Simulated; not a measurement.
Structure data:

```
CELL_PARAMETERS angstrom
3.20287 0.00000 0.00000
0.00000 3.20287 0.00000
0.00000 0.00000 7.81455
ATOMIC_POSITIONS crystal
Si 0.00000 0.00000 0.33451
Si 0.50000 0.50000 0.16549
W 0.50000 0.50000 0.50000
Si 0.50000 0.50000 0.83451
Si 0.00000 0.00000 0.66549
W 0.00000 0.00000 0.00000
```

Question: Describe what this structure looks like.

Answer: The material is Si$_{2}$W. Space group I4/mmm (No. 139), lattice body-centred tetragonal. Cell content 4 Si, 2 W; Z = 2. About every W there are ten Si at 2.61 Å. Some metal-metal contacts may not be counted. The bonds build a three-dimensional framework.

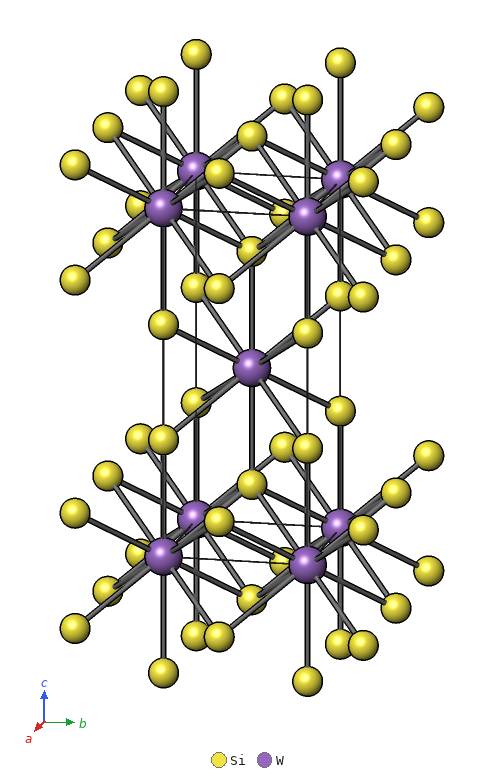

A ball-and-stick picture of a crystal structure, seen slightly off an axis. One conventional unit cell is framed, with atoms on its boundary repeated. A few atoms beyond the faces are included.

Its origin is a structure as deposited in the Crystallography Open Database. The geometry was optimised with the program, DFT PBEsol, scalar-relativistic, plane waves, PAW.

Cost: the PBEsol cell relaxation behind this (3 atoms in its input) took 8.8 min on one thread of Arm Neoverse V2, with a peak memory of 1.2 GiB. The host was shared, so the time is rough. The program was a development build.
